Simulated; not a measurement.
# Calculations on AlNi3

Part 1: Relaxation

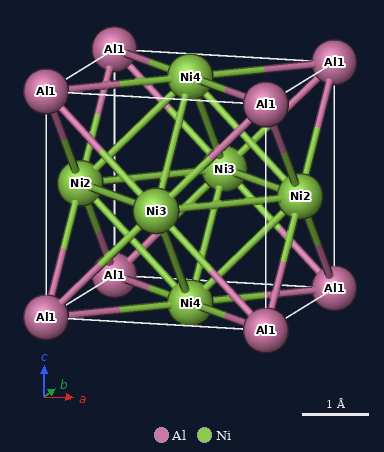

Starting structure of a crystal of AlNi3 (set up in Pm-3m). A ball-and-stick model of the cell of the calculation, seen slightly off an axis.

Theory: DFT PBE, scalar-relativistic, plane waves, PAW.

Input file:
```yaml
crystal:
  lattice:
    - [3.5230547267, 0.0, 0.0]
    - [0.0, 3.5230547267, 0.0]
    - [0.0, 0.0, 3.5230547267]
  atoms:
    - { symbol: Al, position: [0.0, 0.0, 0.0] }
    - { symbol: Ni, position: [0.0, 0.5, 0.5], spin: 0.3 }
    - { symbol: Ni, position: [0.5, 0.0, 0.5], spin: 0.3 }
    - { symbol: Ni, position: [0.5, 0.5, 0.0], spin: 0.3 }
basis:
  ecutwfc: 420
kpoints:
  mp_grid: { grid: [12, 12, 12] }
hamiltonian:
  xc: pbe
scf:
  occupations: { method: gaussian, width: 0.1 }
output:
  forces: true
  stress: true
  eigenvalues: true
  populations: true
  write_density: true
  write_potential: true
  elf: true
  volumetric_format: npy
magnetization:
  spin_polarized: true
relax:
  adjacent_minimum: "off"
  f_tol: 0.005
  max_steps: 80
  cell: { stress_tol: 0.05 }
```

Run as
```bash
dft run input.yaml --threads 1 --pin off --max-ram 2560MiB --backend cpu --events-out ev --progress --plain --runs-dir out
```

Q: Predict the outcome.

A: The energy falls by 9.1 meV per atom in 3 accepted moves (4 points after the start). All forces vanish by symmetry, so only the cell relaxes. The pressure goes from 7.32 to 0.00 GPa. At 1 point the geometry stayed and the basis and grid were re-selected for the new cell (energy shift of 0.1 meV per atom at most each time). No atom moves by more than 0.005 Å relative to the cell. The volume changes by +3.8 %, with a = b = c 3.523 → 3.567 Å (+1.2 %). Near-neighbour distances that change, for instance: Ni2–Ni3 2.491 → 2.522 Å, Al1–Ni2 2.491 → 2.522 Å. The space group stays Pm-3m (No. 221).

After the run, drawn alike:

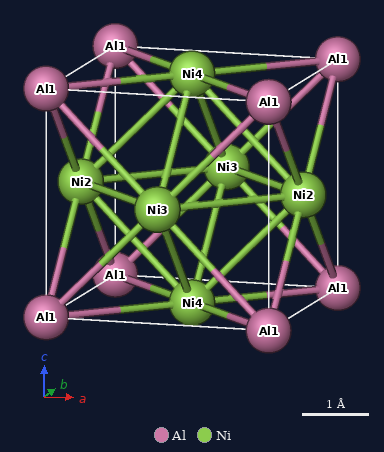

Part 2: Relaxation

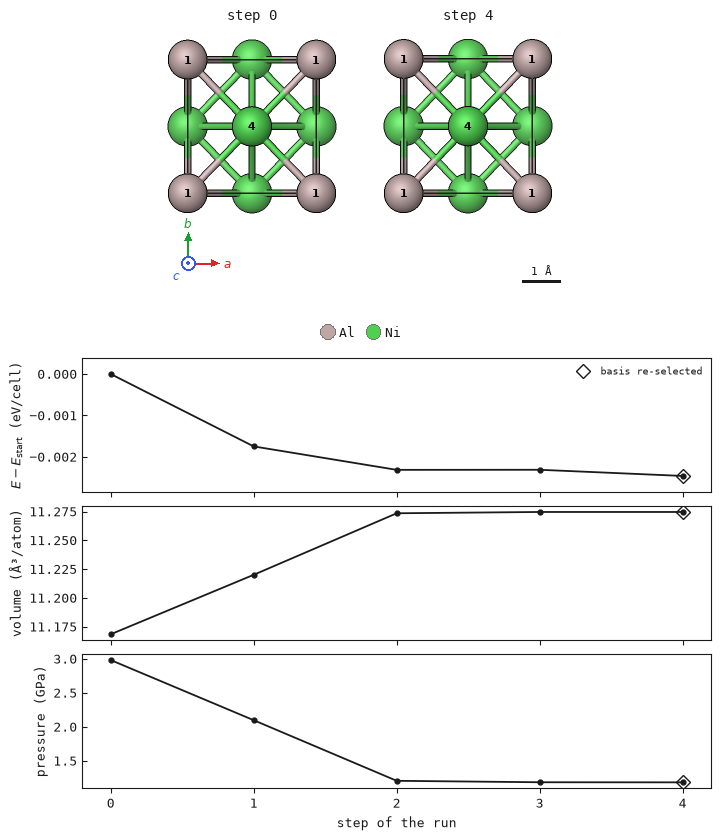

First and last geometry of a relaxation of a crystal of AlNi$_{3}$ (set up in P4/mmm), with the history of the run. The picture is a ball-and-stick view of the cell of the calculation, seen along the c axis.

Case: uniaxial strain along a of -3.0 %; b, c and atoms relaxed.

Level of theory: DFT PBE, scalar-relativistic, plane waves, PAW. Set-up: plane-wave cutoff 420 eV; k-point mesh 14 × 14 × 14; occupations gaussian; smearing width 0.1 eV; collinear spin; cell relaxed at fixed a, angles; force threshold 0.008 eV/Å; at most 40 steps.

**Read the history and describe the run.**

It converged. No atom moves by more than 0.005 Å relative to the cell. Cell: a unchanged at 3.460 Å, b = c 3.593 → 3.610 Å (+0.5 %). Volume +1.0 %. Among the contacts that change: Ni–Ni 2.541 → 2.553 Å, Al–Ni 2.541 → 2.553 Å, Al–Ni 2.494 → 2.500 Å, Ni–Ni 2.494 → 2.500 Å. Over 3 accepted moves (4 points after the start) the energy falls by 2.5 meV per cell of the calculation. All forces vanish by symmetry, so only the cell relaxes. Pressure: 2.98 GPa at the start and 1.18 GPa at the end. At 1 point the geometry stayed and the basis and grid were re-selected for the new cell (energy shift of 0.1 meV per cell of the calculation at most each time).

```json
{"step": "0", "E − E(0), meV/atom": "0.00", "pressure, GPa": "2.98", "volume, Å³/atom": "11.168", "note": ""}
{"step": "1", "E − E(0), meV/atom": "-0.44", "pressure, GPa": "2.10", "volume, Å³/atom": "11.220", "note": ""}
{"step": "2", "E − E(0), meV/atom": "-0.58", "pressure, GPa": "1.21", "volume, Å³/atom": "11.274", "note": ""}
{"step": "3", "E − E(0), meV/atom": "-0.58", "pressure, GPa": "1.19", "volume, Å³/atom": "11.275", "note": ""}
{"step": "4", "E − E(0), meV/atom": "-0.61", "pressure, GPa": "1.18", "volume, Å³/atom": "11.275", "note": "same geometry, new basis"}
```

Part 3: Series

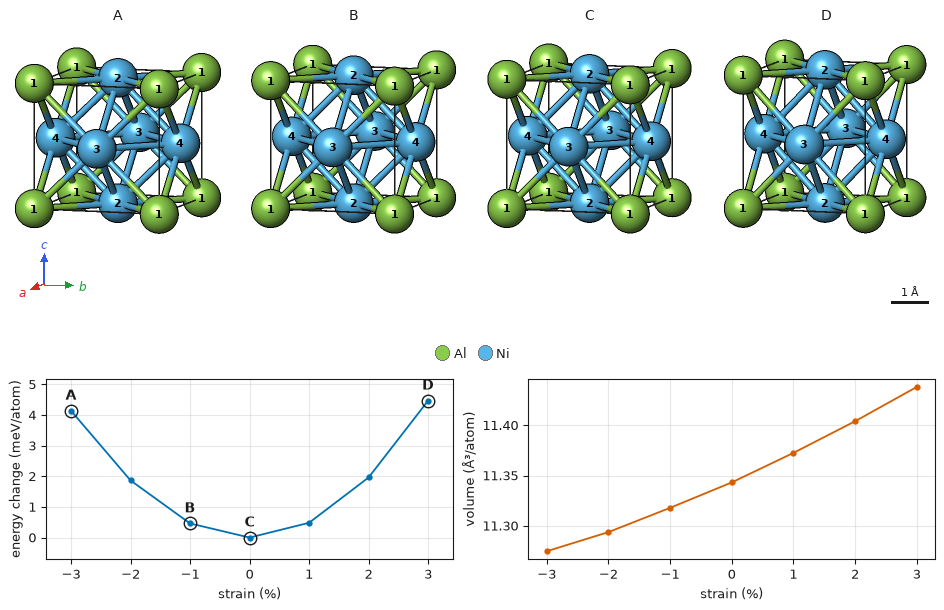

Members of a series of calculations on crystalline AlNi3 (set up in Pm-3m), marked on the first curve. A ball-and-stick model of the cell of the calculation, reduced to other axes, seen slightly off an axis. Lengths and directions refer to the drawn axes.

Theory: DFT PBE, scalar-relativistic, plane waves, PAW. (plane-wave cutoff 420 eV; k-point mesh 14 × 14 × 14; occupations gaussian; smearing width 0.1 eV; collinear spin)

**Which kind of strain is it, and how does the structure respond?**

Uniaxial strain along a; b, c and atoms relaxed. A (strain −3.0 %): energy change 4.1 meV/atom, volume 11.27 Å³ per atom. B (strain −1.0 %): energy change 0.5 meV/atom, volume 11.32 Å³ per atom. C (strain 0.0 %): energy change 0.0 meV/atom, volume 11.34 Å³ per atom. D (strain 3.0 %): energy change 4.5 meV/atom, volume 11.44 Å³ per atom. The rest compares A with D. The volume changes by +1.4 %, with a = b 3.610 → 3.529 Å (−2.3 %), c 3.460 → 3.674 Å (+6.2 %). Near-neighbour distances before and after: Ni–Ni 2.553 → 2.495 Å, Al–Ni 2.553 → 2.495 Å, Al–Ni 2.500 → 2.547 Å.

Wall times with 4 atoms in the input, where recorded: PBE single point, 21 s; PBE cell relaxation (7 runs), 1.7 to 4.1 min each. They ran on one thread of Arm Neoverse V1 or virtual AMD Turin (Zen 5). This isn't a like-for-like benchmark. The hosts were shared with other jobs. The program was a development build.
